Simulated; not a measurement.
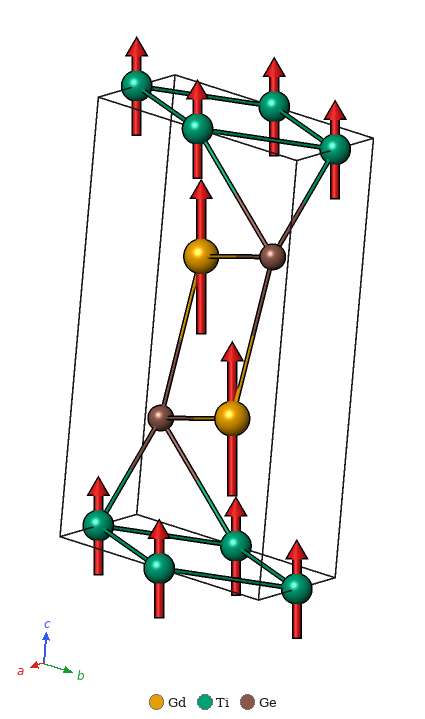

A ball-and-stick rendering, viewed slightly off an axis. The cell (the run's own, in a reduced setting) is drawn as a box. Arrows are the site magnetic moments above 0.25 μB; longer means larger, and red and blue are up and down (without spin-orbit coupling the axis itself is arbitrary).

This is the lowest state found for GdTiGe. Method: DFT, PAW plane waves, PBE; a basis cut at 420 eV, k-points about 0.36 Å⁻¹ apart, Fermi-Dirac smearing of 0.015 eV, collinear spins.

Characterise the magnetic order.

Ferromagnetic (within this cell). Site moments: 2 Gd +7.2 μB and 2 Ti +0.8 μB. The net spin moment of the whole cell is 17.5 μB, including what lies between the atoms and on sites without an arrow.

Where the cell comes from: a structure as deposited in the Crystallography Open Database, scaled to 103.7 % of the listed volume. No relaxation was applied. An electronic-structure calculation with the program was run on it.

Cost: the run behind this (6 atoms in its input) took 6.4 min (wall time) on one thread (processor not recorded). The program was a development build.
